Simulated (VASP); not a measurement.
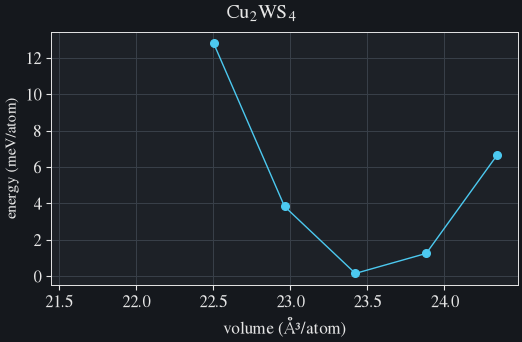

The figure shows the energy against volume for Cu₂WS₄, space group P-42m (No. 111).

Cell as given: a = 5.414 Å, b = 5.414 Å, c = 5.484 Å, α = 90.00°, β = 90.00°, γ = 90.00°; 7 atoms.

Calculation (VASP 6.6.1): plane-wave DFT, no spin polarisation; energies at scaled volumes of the given cell, shape and fractions fixed, counted from the fit's minimum, third-order Birch-Murnaghan fit. Level: PBE.

- k mesh: 5×5×5
- occupations: Fermi–Dirac
- smearing width: 0.05 eV
- potentials: VASP PAW PBE potentials, recommended
- wave cutoff: 520 eV

The points at volume 21.59 Å³/atom and 22.04 Å³/atom are left out of the plot. What values does the calculation give there?

```tsv
volume (Å³/atom)	energy (meV/atom)
21.59	49.06
22.04	27.65
```

Keep in mind: the atomic fractions, and in a volume scan the shape, are frozen while scaling, which makes layered, chain and framework solids too stiff.

Wall time of the runs with 7 atoms in the input: PBE single point, 3.3 min; PBE equation of state (7 runs), 3.6 to 28 min each. They ran on one MPI rank of Intel Xeon Platinum 8375C (Ice Lake). This isn't a like-for-like benchmark. The hosts were shared with other jobs, which can slow a run.
